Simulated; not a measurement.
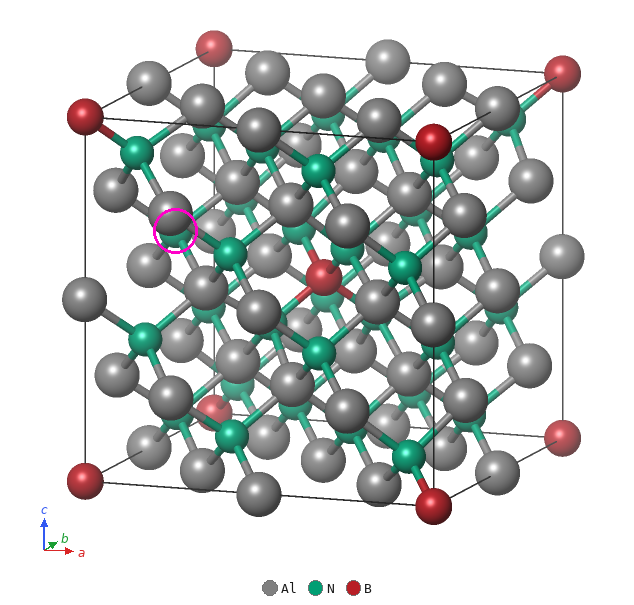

We look at a ball-and-stick model of the crystal slightly off an axis. The drawn cell (a repeat of the simulation cell) is drawn as a box.

The lattice constants are a = 8.806 Å, b = 8.806 Å, c = 8.806 Å, α = 90.00°, β = 90.00°, γ = 90.00°.

Bond cut-offs: Al–N up to 2.40 Å, B–N up to 1.80 Å (cut-off distances).

The composition is Al15BN16.

Question: How is Al coordinated?

Answer: Four N in a tetrahedral arrangement at about 1.9 to 2.0 Å.

Question: What surrounds each B atom?

Answer: Each B has four N in a tetrahedral arrangement at about 1.7 Å.

Question: Describe the bonded network.

Answer: The bonds build a three-dimensional framework.

The initial geometry was a structure listed in the Materials Project, repeated into a supercell with a point defect put in. The atoms were relaxed in a fixed cell with the program, DFT PBE, scalar-relativistic, plane waves, PAW.

The PBE relaxation behind this (32 atoms in its input) took 54 s of wall time on 4 threads of Intel Xeon 6975P-C (Granite Rapids), with a peak memory of 1.1 GiB. The host was shared, so the time is rough. The program was a development build.
